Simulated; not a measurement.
# Ga2I3: band-structure calculation (part 1 of 2)

System: Ga2I3 (P2₁/c, 20 atoms in the cell).
Method: DFT PBEsol, scalar-relativistic, plane waves, PAW, no spin polarisation.

The structure derives from an entry of the Crystallography Open Database. Figures and captions count atoms from 1; the log counts them from 0 in places.

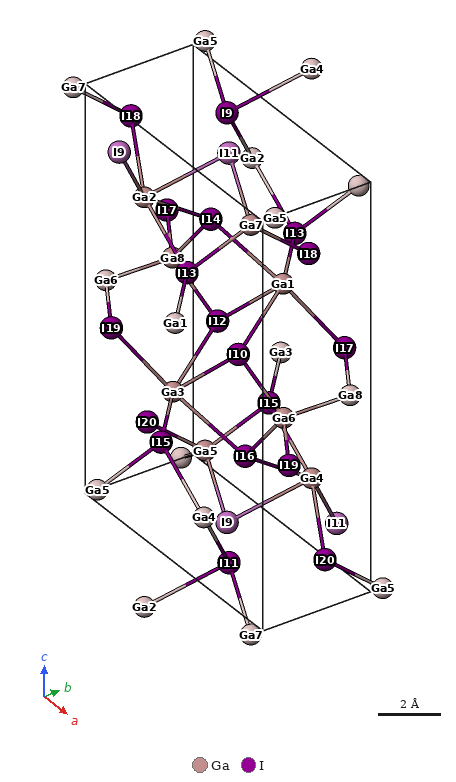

Figure 1. The input geometry (ball-and-stick view of the cell of the calculation, seen slightly off an axis; neighbours outside the cell are drawn fainter; atoms are numbered from 1 in the order of the input). An atom can appear more than once, as a periodic image.

**The input**
```yaml
crystal:
  lattice:
    - [7.5977229439, 0.0, -0.0011974528]
    - [0.0, 8.3258919796, 0.0]
    - [-7.3118923731, 0.0, 11.4335924739]
  atoms:
    - { symbol: Ga, position: [0.7386272098, 0.6173545771, 0.7006477698] }
    - { symbol: Ga, position: [0.2613727902, 0.1173545771, 0.7993522302] }
    - { symbol: Ga, position: [0.2613727902, 0.3826454229, 0.2993522302] }
    - { symbol: Ga, position: [0.7386272098, 0.8826454229, 0.2006477698] }
    - { symbol: Ga, position: [0.1276112543, 0.9015457964, 0.0610621434] }
    - { symbol: Ga, position: [0.8723887457, 0.4015457964, 0.4389378566] }
    - { symbol: Ga, position: [0.8723887457, 0.0984542036, 0.9389378566] }
    - { symbol: Ga, position: [0.1276112543, 0.5984542036, 0.5610621434] }
    - { symbol: I, position: [0.3164225723, 0.7938315703, 0.9592994298] }
    - { symbol: I, position: [0.6835774277, 0.2938315703, 0.5407005702] }
    - { symbol: I, position: [0.6835774277, 0.2061684297, 0.0407005702] }
    - { symbol: I, position: [0.3164225723, 0.7061684297, 0.4592994298] }
    - { symbol: I, position: [0.5845929416, 0.9805751154, 0.7372304353] }
    - { symbol: I, position: [0.4154070584, 0.4805751154, 0.7627695647] }
    - { symbol: I, position: [0.4154070584, 0.0194248846, 0.2627695647] }
    - { symbol: I, position: [0.5845929416, 0.5194248846, 0.2372304353] }
    - { symbol: I, position: [0.9494265144, 0.8409992803, 0.5940876881] }
    - { symbol: I, position: [0.0505734856, 0.3409992803, 0.9059123119] }
    - { symbol: I, position: [0.0505734856, 0.1590007197, 0.4059123119] }
    - { symbol: I, position: [0.9494265144, 0.6590007197, 0.0940876881] }
basis:
  ecutwfc: 420
kpoints:
  mp_grid: { grid: [4, 4, 4] }
  band_path:
    path:
      - [0.0, 0.0, 0.0]
      - [0.0, 0.5, 0.0]
      - [0.0, 0.5, 0.5]
      - [0.0, 0.0, 0.5]
      - [0.0, 0.0, 0.0]
      - [-0.5, 0.0, 0.5]
      - [-0.5, 0.5, 0.5]
      - [0.0, 0.5, 0.0]
      - [-0.5, 0.5, 0.0]
      - [-0.5, 0.0, 0.0]
      - [0.0, 0.0, 0.0]
    npoints: 10
hamiltonian:
  xc: pbesol
scf:
  occupations: { method: gaussian, width: 0.02 }
  n_extra_bands: 50
output:
  forces: true
  stress: true
  eigenvalues: true
  populations: true
  dos: { projected: true, de: 0.02, nscf_kmesh: { grid: [6, 6, 6] } }
  bader: false
```

Command:
```bash
dft run input.yaml --threads 8 --pin off --max-ram 22528MiB --backend cpu --events-out ev --progress --plain --runs-dir out
```

**Log**
```
scf.n_extra_bands = 50 over 154 filled bands (N_el = 308.0): the run solves 204 bands
Engine: dft, aarch64-unknown-linux-gnu
Pseudopotentials: kind: paw
Pseudopotential: Ga, paw, valence charge 13, recommended cutoff 420 eV (normal), Ga.paw
Pseudopotential: I, paw, valence charge 17, recommended cutoff 420 eV (normal), I.paw
Functional definition: PBEsol
  exchange = pbesol_x
  correlation = pbesol_c
Crystal: 20 atoms, lattice volume = 723.191 Å³
Basis set: ecut = 420 eV, 14133 PW (Γ), exchange–correlation on 108×120×192 points (8 copies of the dense FFT grid, shifted against one another)
Bands: 204, of which v1, the nominal top of the filled ones, is band 154 counted from 1 (153 counted from 0)
Symmetry: 4 space group operations
Space group: P21/c (ITA 14), of the structure as read, at distance tolerance 9.0e-5 Å
k-points: 30 of 64
Non-local potential: Ga, projectors of the file, l = 0: 2, l = 1: 2, l = 2: 3, l = 3: 1
Non-local potential: I, projectors of the file, l = 0: 2, l = 1: 2, l = 2: 2, l = 3: 2
PAW form: soft (Blöchl's): semilocal exchange-correlation on the pseudo side does not see the compensation charge
PAW frozen core: Ga, regenerated for the run's functional, and the local potential with it (the file was generated under x = pbe(κ = 0.804, μ = 0.2195149727645171), c = pbe(β = 0.06672455060314922))
PAW frozen core: I, regenerated for the run's functional, and the local potential with it (the file was generated under x = pbe(κ = 0.804, μ = 0.2195149727645171), c = pbe(β = 0.06672455060314922))
PAW one-centre angular grid: Ga, 590 points (default); XC on 64 Gauss nodes
PAW one-centre angular grid: I, 590 points (default); XC on 64 Gauss nodes
Initial density: superposition of atomic densities (neutral atoms: chi_scale 0, normalization atom), corrected by the library's trained network
Initial wavefunctions: pseudopotential atomic-orbital guess
Functional: x = pbesol(κ = 0.804, μ = 0.12345679012345678), c = pbesol(β = 0.046)
SCF iter   1: F=—  HF=-119140.692538 eV  |F-HF|=—  |Δ(HF+E_count)|=         —  Δρ=2.34e-3  dr2=8.00e-2  ethr=1.77e-3  ⟨swp⟩=6.4  Hψ=26277  notcnv=0  defer=861
preconditioner: auto → Resta (q_TF=auto, 2.367 Å⁻¹)  ε∞=2.7  [insulator: Δε(μ)=2.020 eV  Ē_g=14.464 eV  σ=0.020 eV  W_gap=1.00  n_scr=156 (ndim 8)  ℏωp=18.9 eV  f_vac=0.106  D(μ)=0.00/eV (n_scr^D=0)  ε∞_Penn≈2.7]
SCF iter   2: F=—  HF=-119140.668874 eV  |F-HF|=—  |Δ(HF+E_count)|=   2.37e-2  Δρ=1.29e-3  dr2=1.55e-2  ethr=2.60e-5  ⟨swp⟩=2.4  Hψ=10087  notcnv=0  defer=1329
SCF iter   3: F=—  HF=-119140.669609 eV  |F-HF|=—  |Δ(HF+E_count)|=   7.35e-4  Δρ=4.34e-4  dr2=1.74e-3  ethr=5.03e-6  ⟨swp⟩=3.0  Hψ=9582  notcnv=0  defer=1329
SCF iter   4: F=—  HF=-119140.669510 eV  |F-HF|=—  |Δ(HF+E_count)|=   9.86e-5  Δρ=2.09e-4  dr2=3.66e-4  ethr=5.67e-7  ⟨swp⟩=2.0  Hψ=7611  notcnv=0  defer=1329
SCF iter   5: F=—  HF=-119140.669802 eV  |F-HF|=—  |Δ(HF+E_count)|=   2.91e-4  Δρ=6.07e-5  dr2=3.80e-5  ethr=1.19e-7  ⟨swp⟩=2.0  Hψ=9249  notcnv=0  defer=1329
SCF iter   6: F=—  HF=-119140.669837 eV  |F-HF|=—  |Δ(HF+E_count)|=   3.49e-5  Δρ=2.19e-5  dr2=4.19e-6  ethr=1.23e-8  ⟨swp⟩=2.0  Hψ=9411  notcnv=0  defer=1329
SCF iter   7: F=—  HF=-119140.669844 eV  |F-HF|=—  |Δ(HF+E_count)|=   7.02e-6  Δρ=1.21e-5  dr2=7.95e-7  ethr=1.36e-9  ⟨swp⟩=2.0  Hψ=7657  notcnv=0  defer=1329
SCF iter   8: F=-119140.669844 eV  HF=-119140.669844 eV  |F-HF|=1.08e-7  |Δ(HF+E_count)|=   2.20e-7  Δρ=3.47e-6  dr2=8.77e-8  ethr=3.25e-11  ⟨swp⟩=13.7  Hψ=39956  notcnv=0
SCF 1 converged in 8 iterations: F = -119140.669844 eV  dr2 = 8.77e-8
  greatest PAW one-centre occupation: 0.999 electrons in one spin orbital (limit 2), on the I atom at site 19 (counted from 0), in its partial waves of l = 2
NSCF: frozen V_eff on 101 k-points
NSCF: frozen V_eff on 80 k-points
SCF converged after 8 iterations
Free energy (F): -119140.669844 eV
Harris-Foulkes:  -119140.669844 eV  (|F-HF|=1.08e-7)
Internal energy: -119140.669844 eV  (E = F + TS)
E sigma→0 (E₀):  -119140.669844 eV
Fermi energy:    5.987338 eV
--- Per-component energies (eV) ---
  E_band       = -5435.868693
  E_kinetic    = 3178.323699
  E_local      = -42832.891763  (includes V_loc(G=0)·N_el)
  E_nonlocal   = 2317.750444
  E_hartree    = 21065.102914
  E_xc         = -2068.573832
  E_vxc        = -1995.715265  (∫ρ·V_xc dr)
  E_paw        = -72399.416008  (= ΣΔE_a)
  E_vpaw       = -8233.537980  (= ΣTr[D̂ρ^β])
  E_aug_tail   = -0.000738  (compensation charges beyond the density's cutoff)
  E_ewald      = -28412.814087
  E_core_change = 11.849527  (= ΣΔE_core)
  E_smearing   = -0.000000  (= −TS)
  E_closure    = 0.000000  (closes the sum)
  Σ components = -119140.669844   (vs F -119140.669844, Δ=0.00e0)
--- Forces (eV/Å), atoms counted from 1 ---
  atom   1  Ga     0.00038808    -0.00113732    -0.00006944
  atom   2  Ga    -0.00038808    -0.00113732     0.00006944
  atom   3  Ga    -0.00038808     0.00113732     0.00006944
  atom   4  Ga     0.00038808     0.00113732    -0.00006944
  atom   5  Ga     0.00015808    -0.00070431     0.00110564
  atom   6  Ga    -0.00015808    -0.00070431    -0.00110564
  atom   7  Ga    -0.00015808     0.00070431    -0.00110564
  atom   8  Ga     0.00015808     0.00070431     0.00110564
  atom   9  I     -0.00064824     0.00042883    -0.00029700
  atom  10  I      0.00064824     0.00042883     0.00029700
  atom  11  I      0.00064824    -0.00042883     0.00029700
  atom  12  I     -0.00064824    -0.00042883    -0.00029700
  atom  13  I      0.00040035     0.00018485     0.00116843
  atom  14  I     -0.00040035     0.00018485    -0.00116843
  atom  15  I     -0.00040035    -0.00018485    -0.00116843
  atom  16  I      0.00040035    -0.00018485     0.00116843
  atom  17  I      0.00072557    -0.00040890     0.00003353
  atom  18  I     -0.00072557    -0.00040890    -0.00003353
  atom  19  I     -0.00072557     0.00040890    -0.00003353
  atom  20  I      0.00072557     0.00040890     0.00003353
  max |Σ_I F_I| component: 2.17e-19 eV/Å
--- Stress (GPa, compression-positive) ---
       -0.001837       0.000000       0.000249
        0.000000      -0.003292       0.000000
        0.000250       0.000000       0.000110
  P = ⅓ Tr σ = -0.0017 GPa (-0.017 kbar)
--- Band table (eV; the first three rows and the last of 30) ---
  k-point 0: bands = ["-39.5768", "-39.5768", "-39.5768", "-39.5767", "-39.5459", "-39.5459", "-39.5459", "-39.5459", "-39.5311", "-39.5311", "-39.5311", "-39.5311", "-39.4999", "-39.4999", "-39.4998", "-39.4998", "-39.4740", "-39.4740", "-39.4739", "-39.4739", "-39.4406", "-39.4406", "-39.4406", "-39.4406", "-39.4401", "-39.4401", "-39.4399", "-39.4399", "-39.4334", "-39.4334", "-39.4334", "-39.4334", "-39.4255", "-39.4255", "-39.4254", "-39.4254", "-39.3915", "-39.3915", "-39.3914", "-39.3914",
      "-39.3660", "-39.3660", "-39.3660", "-39.3660", "-39.3414", "-39.3414", "-39.3414", "-39.3414", "-39.3383", "-39.3383", "-39.3383", "-39.3383", "-39.2617", "-39.2617", "-39.2613", "-39.2613", "-39.2603", "-39.2603", "-39.2602", "-39.2602", "-9.7565", "-9.7564", "-9.6516", "-9.6513", "-9.6467", "-9.6462", "-9.6185", "-9.6168", "-9.6128", "-9.6115", "-9.5436", "-9.5435", "-9.5409", "-9.5408", "-9.4072", "-9.4066", "-9.4015", "-9.4008", "-9.3078", "-9.3069",
      "-8.9204", "-8.9183", "-8.9164", "-8.9129", "-8.9128", "-8.9110", "-8.9109", "-8.9099", "-8.9076", "-8.9065", "-8.9033", "-8.9031", "-8.8996", "-8.8994", "-8.8992", "-8.8992", "-8.8976", "-8.8975", "-8.8963", "-8.8961", "-7.8247", "-7.4925", "-7.4090", "-7.2844", "-7.0735", "-7.0668", "-7.0335", "-6.9840", "-6.9172", "-6.9133", "-6.9025", "-6.8972", "-1.7571", "-1.6240", "-0.4951", "-0.2248", "-0.1523", "0.0902", "0.4414", "0.6318",
      "1.3787", "1.4144", "1.6579", "1.6834", "1.7215", "1.8004", "2.1112", "2.1956", "2.3074", "2.5104", "2.5851", "2.6985", "2.7238", "2.7633", "2.9754", "3.0729", "3.0735", "3.1300", "3.4430", "3.4930", "3.5335", "3.5898", "3.6933", "3.7505", "3.7971", "3.8419", "3.9268", "3.9326", "3.9389", "4.2447", "4.4762", "4.5090", "4.7704", "4.8389", "7.0088", "7.1472", "7.6654", "7.8025", "7.9491", "8.2174",
      "8.2497", "8.3081", "8.4035", "8.5097", "8.6564", "8.8413", "8.8766", "8.9880", "9.1737", "9.2443", "9.2726", "9.5313", "9.6927", "9.7418", "10.2224", "10.4809", "10.7773", "10.7876", "10.9124", "11.0888", "11.2749", "11.4200", "11.4788", "11.7031", "11.7040", "11.7421", "11.8609", "11.9930", "12.0577", "12.0836", "12.1692", "12.3852", "12.4451", "12.4713", "12.6379", "12.7785", "12.9230", "12.9837", "13.1237", "13.2196",
      "13.4225", "13.4657", "13.5070", "13.7851"]
```

Timing: the PBEsol single point behind this (20 atoms in its input) needed 6.4 min on 8 threads of Arm Neoverse V1, with a peak memory of 11 GiB. The host was shared with other jobs. The program was a development build.
